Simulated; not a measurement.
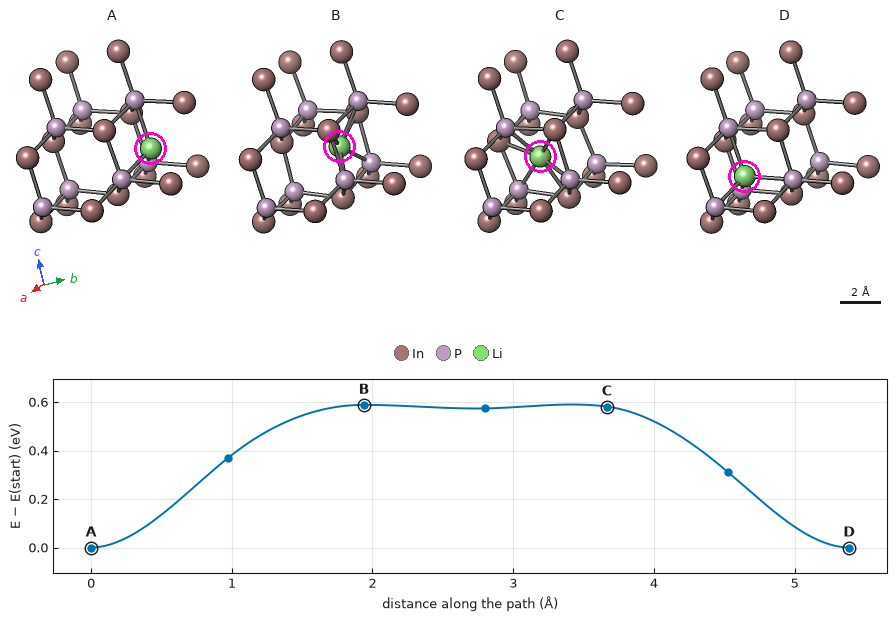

A search for the minimum-energy path of a defect cell of composition LiIn8P8 (17 atoms in the cell) by the nudged elastic band. Images are numbered from 0 (start) to 6 (end). Frames A to D are images 0, 2, 4, 6. The picture is a ball-and-stick view of the atoms within 5.1 Å of the middle of the path, seen slightly off an axis. The moving atom is ringed, with any periodic copies. Bonds to atoms that aren't drawn are left out.

The calculation used DFT PBE, scalar-relativistic, plane waves, PAW.

The input:
```yaml
crystal:
  lattice:
    - [0.0, 5.9597880294, -5.9597880294]
    - [-5.9597880294, 0.0, -5.9597880294]
    - [-5.9597880294, 5.9597880294, 0.0]
  atoms:
    - { symbol: In, position: [0.5053861816, -0.005296054, 0.5051687764] }
    - { symbol: In, position: [-0.004618207, 0.9949548546, 0.5048556006] }
    - { symbol: In, position: [0.4998878485, 0.500079272, 0.4999972415] }
    - { symbol: In, position: [-0.0045857761, 0.504729499, 0.5048287541] }
    - { symbol: In, position: [0.5053495872, -0.005258791, -0.0051783736] }
    - { symbol: In, position: [0.0001121515, 0.999920728, 2.7585e-06] }
    - { symbol: In, position: [0.5053187981, 0.5050096613, -0.0051426649] }
    - { symbol: In, position: [-0.0045519909, 0.5046968727, -0.0048933562] }
    - { symbol: P, position: [0.6218804175, 0.1259921492, 0.126088108] }
    - { symbol: P, position: [0.1263229708, 0.1259248282, 0.1260212572] }
    - { symbol: P, position: [0.6245270538, 0.6239341875, 0.1275445468] }
    - { symbol: P, position: [0.1263198365, 0.6216855766, 0.1260215011] }
    - { symbol: P, position: [0.6244770902, 0.127574677, 0.6240072844] }
    - { symbol: P, position: [0.1263284152, 0.125927017, 0.6217697186] }
    - { symbol: P, position: [0.6245016938, 0.6239073569, 0.6240335964] }
    - { symbol: P, position: [0.1275612014, 0.6240834414, 0.6242110162] }
    - { symbol: Li, position: [0.2515962536, 0.2491836495, 0.2497567024] }
basis:
  ecutwfc: 420
  xc_grid: 2
kpoints:
  mp_grid: { grid: [3, 3, 3], shift: [0.0, 0.0, 0.0] }
hamiltonian:
  xc: pbe
scf:
  occupations: { method: gaussian, width: 0.02 }
output:
  forces: true
neb:
  images: 5
  f_tol: 0.05
  max_iterations: 70
  order_check: false
  final_atoms:
    - { symbol: In, position: [0.4948142055, 0.0053187981, 0.5050096613] }
    - { symbol: In, position: [3.56381e-05, 0.9998878485, 0.500079272] }
    - { symbol: In, position: [0.495027523, 0.4954142239, 0.504729499] }
    - { symbol: In, position: [0.0047484744, 0.4954480091, 0.5046968727] }
    - { symbol: In, position: [0.494741096, 0.0053861816, -0.005296054] }
    - { symbol: In, position: [0.0050875774, 1.0053495872, -0.005258791] }
    - { symbol: In, position: [0.4999643619, 0.5001121515, -7.9272e-05] }
    - { symbol: In, position: [0.0048077518, 0.495381793, -0.0050451454] }
    - { symbol: P, position: [0.6260393252, 0.1218804175, 0.1259921492] }
    - { symbol: P, position: [0.1239409484, 0.1244770902, 0.127574677] }
    - { symbol: P, position: [0.6259748492, 0.6263284152, 0.125927017] }
    - { symbol: P, position: [0.1217309438, 0.6263229708, 0.1259248282] }
    - { symbol: P, position: [0.6275573529, 0.1245016938, 0.6239073569] }
    - { symbol: P, position: [0.1239942119, 0.1245270538, 0.6239341875] }
    - { symbol: P, position: [0.6259730857, 0.6263198365, 0.6216855766] }
    - { symbol: P, position: [0.124144341, 0.6275612014, 0.6240834414] }
    - { symbol: Li, position: [0.7494633945, -0.2484037464, 0.2491836495] }
```

Command:
```bash
dft run input.yaml --threads 4 --pin off --max-ram 8192MiB --backend cpu --events-out ev --progress --plain --runs-dir out
```

### What happens along the path, and what is the barrier?

The two ends have the same energy, and the highest point, image 2, lies 0.59 eV above the start. The Li atom travels furthest, 4.20 Å from end to end, along [1 −1 0], on a path that bends up to 1.34 Å away from the straight line. At the highest image its nearest neighbour (P) is 2.60 Å away, against 2.55 Å at the start, and the surrounding atoms stand up to 0.28 Å off the mean of their end positions. The band converged in 13 iterations. The largest component of the band force went from 18 to 0.022 eV/Å. The climbing image converged on the top of the path. Its curvatures weren't checked.

Limits of the set-up: the periodic images lie only 8.4 Å apart, so the values are limited by the cell's size.

A run of the PBE path search behind this (17 atoms in its input) took 19 min (wall time) on 4 threads of Intel Xeon Platinum 8488C (Sapphire Rapids), with a peak memory of 2.8 GiB. The host was shared with other jobs. The program was a development build.
